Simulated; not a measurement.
# Calculations on Al

## 1. Relaxation

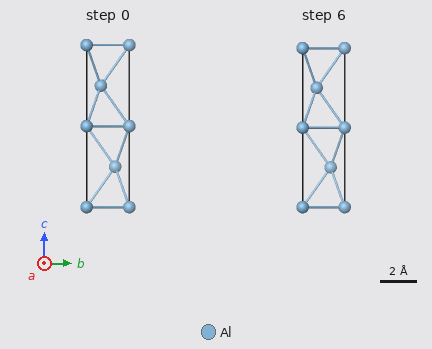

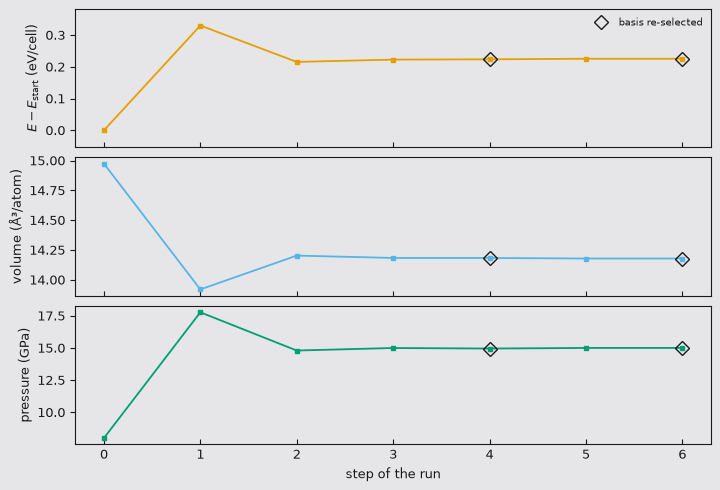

First and last geometry of a relaxation of crystalline Al (set up in P6_3/mmc), with the history of the run. The picture is a ball-and-stick view of the cell of the calculation, seen along the a axis.

Case: relaxed at 15 GPa.

All numbers below come from an electronic-structure code, DFT PBEsol, scalar-relativistic, plane waves, PAW. Settings: plane-wave cutoff 420 eV; k-point mesh 18 × 18 × 6; occupations fermi dirac; smearing width 0.15 eV; target pressure 15 GPa; no spin polarisation; cell and atoms relaxed; force threshold 0.001 eV/Å; at most 60 steps.

Read the history and describe the run.

It converged. No atom moves by more than 0.005 Å relative to the cell. The volume changes by −5.3 %, with a = b 2.762 → 2.713 Å (−1.8 %), c 9.065 → 8.897 Å (−1.9 %). Among the contacts that change: Al–Al 2.771 → 2.720 Å. The space group stays P6_3/mmc (No. 194). After 4 accepted moves (6 points after the start) the energy has risen by 0.225 eV per cell of the calculation. With the target pressure of 15 GPa, the enthalpy E + pV changes by −72.6 meV per cell of the calculation. All forces vanish by symmetry, so only the cell relaxes. Pressure: 8.00 GPa at the start and 15.00 GPa at the end. The SCF was repeated twice at an unchanged geometry on a basis and grid sized afresh for the cell, which shifted the energy by 0.9 meV per cell of the calculation at most. Cost: 22 s on 1 thread of Intel(R) Xeon(R) 6975P-C (Granite Rapids), on a shared host, peak memory 0.45 GiB.

## 2. Relaxation

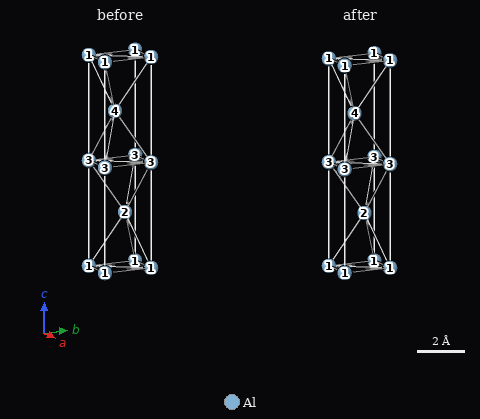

The structure of crystalline Al (set up in P6_3/mmc) before (left) and after (right) a relaxation, at one scale.

Style: ball-and-stick. Shown: the cell of the calculation, slightly off an axis.

Case: relaxed at 8 GPa.

All numbers below come from an electronic-structure code, DFT PBEsol, scalar-relativistic, plane waves, PAW.

Input
```yaml
crystal:
  lattice:
    - [2.805827469, 0.0, 0.0]
    - [-1.4029137345, 2.4299178668, 0.0]
    - [0.0, 0.0, 9.2162851869]
  atoms:
    - { symbol: Al, position: [0.0, 0.0, 0.0] }
    - { symbol: Al, position: [0.3333333333, 0.6666666667, 0.25] }
    - { symbol: Al, position: [0.0, 0.0, 0.5] }
    - { symbol: Al, position: [0.6666666667, 0.3333333333, 0.75] }
basis:
  ecutwfc: 420
kpoints:
  mp_grid: { grid: [18, 18, 6] }
hamiltonian:
  xc: pbesol
scf:
  occupations: { method: fermi_dirac, width: 0.15 }
output:
  forces: true
  stress: true
  eigenvalues: true
relax:
  adjacent_minimum: "off"
  f_tol: 0.001
  max_steps: 60
  cell: { stress_tol: 0.02, p_target: 8.0 }
```

Command:
```bash
dft run input.yaml --threads 1 --pin off --max-ram 3072MiB --backend cpu --events-out ev --progress --plain --runs-dir out
```

Question: Describe what moved and what it gained.

Answer: The atoms keep their places relative to the cell (all moves are under 0.005 Å). The drawn cell changes as follows: a = b 2.806 → 2.762 Å (−1.6 %), c 9.216 → 9.065 Å (−1.6 %); the volume changes by −4.7 %. Among the contacts that change: Al1–Al2 2.817 → 2.771 Å, Al1–Al1 2.806 → 2.762 Å. The space group stays P6_3/mmc (No. 194). After 4 accepted moves (6 points after the start) the energy has risen by 24.8 meV per atom. With the target pressure of 8 GPa, the enthalpy E + pV changes by −11.9 meV per atom. All forces vanish by symmetry, so only the cell relaxes. Pressure: 3.00 GPa at the start and 8.00 GPa at the end. The SCF was repeated twice at an unchanged geometry on a basis and grid sized afresh for the cell, which shifted the energy by 0.2 meV per atom at most. The run took 24 s on 1 thread of Intel(R) Xeon(R) 6975P-C (Granite Rapids), with other jobs on the host, peak memory 0.46 GiB.

## 3. A change

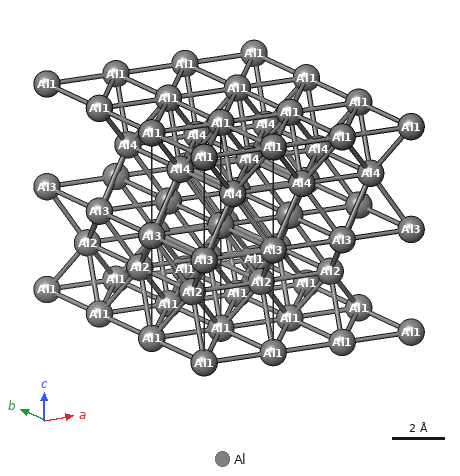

The starting point is crystalline Al (set up in P6_3/mmc). Style: ball-and-stick. Shown: the cell of the calculation, repeated 3 × 3 × 1 with one cell outlined, from a free direction.

Computed with DFT PBE+D3(BJ), scalar-relativistic, plane waves, PAW. Settings: plane-wave cutoff 420 eV; k-point mesh 18 × 18 × 6; occupations gaussian; smearing width 0.1 eV; no spin polarisation.

The variant: Every aluminium atom is replaced by gallium, which gives Ga. Cell and atoms are relaxed again (to zero pressure within 0.1 GPa, forces under 0.01 eV/Å).

**What does the calculation give for the changed structure?**

The volume per atom goes from 15.85 to 17.98 Å³. The volume changes by +13.4 %, with a = b 2.815 → 2.917 Å (+3.6 %), c 9.242 → 9.764 Å (+5.6 %). The space group stays P6_3/mmc (No. 194).

The changed structure in the same view:

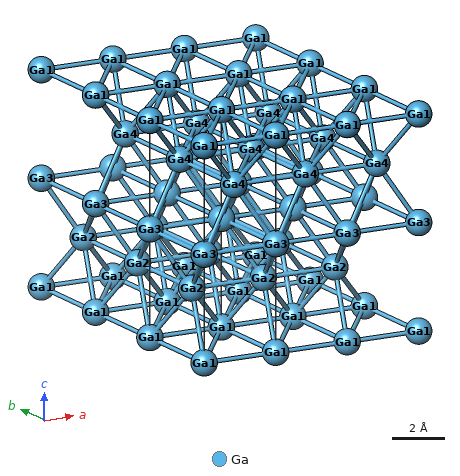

## 4. A change

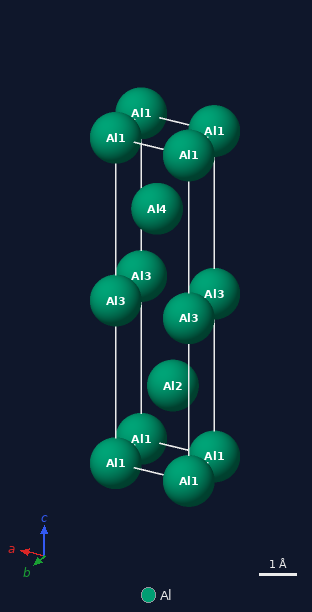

This is crystalline Al (set up in P6_3/mmc). A spheres-only model of the cell of the calculation, seen from a free direction.

These are results of DFT PBE+D3(BJ), scalar-relativistic, plane waves, PAW, not measurements. (plane-wave cutoff 420 eV; occupations gaussian; smearing width 0.1 eV; no spin polarisation) The k-mesh is chosen for each cell (18×18×6, 12×12×4).

Change: Every aluminium atom is replaced by indium, which gives In. Cell and atoms are relaxed again (to zero pressure within 0.1 GPa, forces under 0.01 eV/Å).

Q: Predict the response.

A: The volume per atom goes from 15.85 to 26.10 Å³. The volume changes by +64.6 %, with a = b 2.815 → 3.330 Å (+18.3 %), c 9.242 → 10.872 Å (+17.6 %). The space group stays P6_3/mmc (No. 194).

The changed structure in the same view:

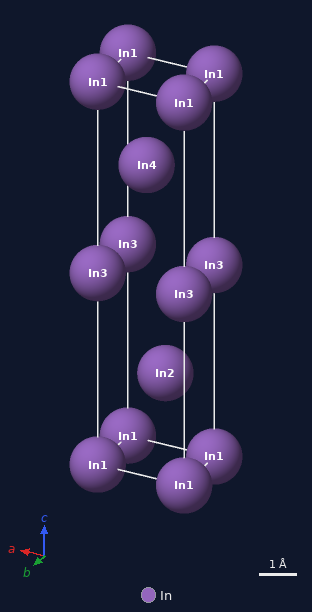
